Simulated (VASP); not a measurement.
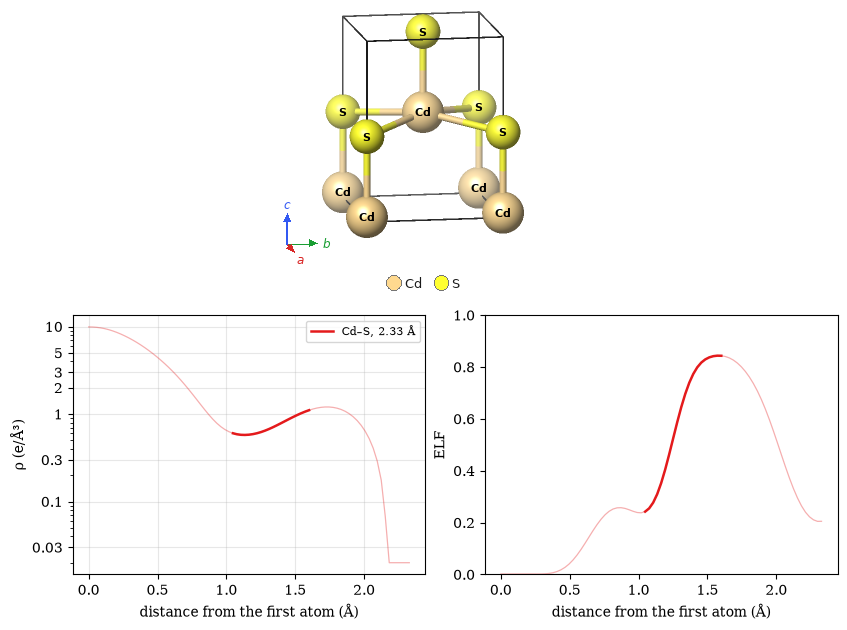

*CdS. Valence pseudo-density and electron localisation function along straight lines between neighbouring atoms. Thin, pale parts lie inside the atomic spheres. The structure is drawn too.*

Space group I4mm; a structure from a database of computed crystals, not necessarily the ambient phase; changed on purpose from its base cell (strained and moved within a subgroup); not relaxed (largest force 1.8 eV/Å); computed pressure about 3 GPa in this cell.

These are results of Kohn-Sham DFT of a periodic cell, PBEsol, VASP PAW PBE potentials, recommended in VASP, not measurements.

The density is the valence pseudo-density of a PAW calculation; it isn't the true density close to the nuclei.

```xyz
4
Lattice="0.0000 -2.7776 -2.7776 0.0000 2.7776 -2.7776 5.2249 0.0000 0.0000" Properties=species:S:1:pos:R:3 pbc="T T T"
Cd    2.7548    0.0000   -2.7776
Cd    0.1423    0.0000    0.0000
S     5.0826    0.0000   -2.7776
S     2.4701    0.0000    0.0000
```

Question: What can be read from the curves?

Answer: Cd–S (2.33 Å): ρ at the midpoint is about 0.58 e/Å³; the ELF peaks at about 0.85 in the valence shell of S, 0.8 Å from its nucleus, and is about 0.35 at the midpoint.

Timing: the PBEsol single point behind this (2 atoms in its input) took 77 s (wall time) on one MPI rank of Intel Xeon Platinum 8259CL (Skylake/Cascade Lake). Command: `mpirun -np 1 vasp_std > vasp.out`. The host was shared with other jobs, which can slow a run.
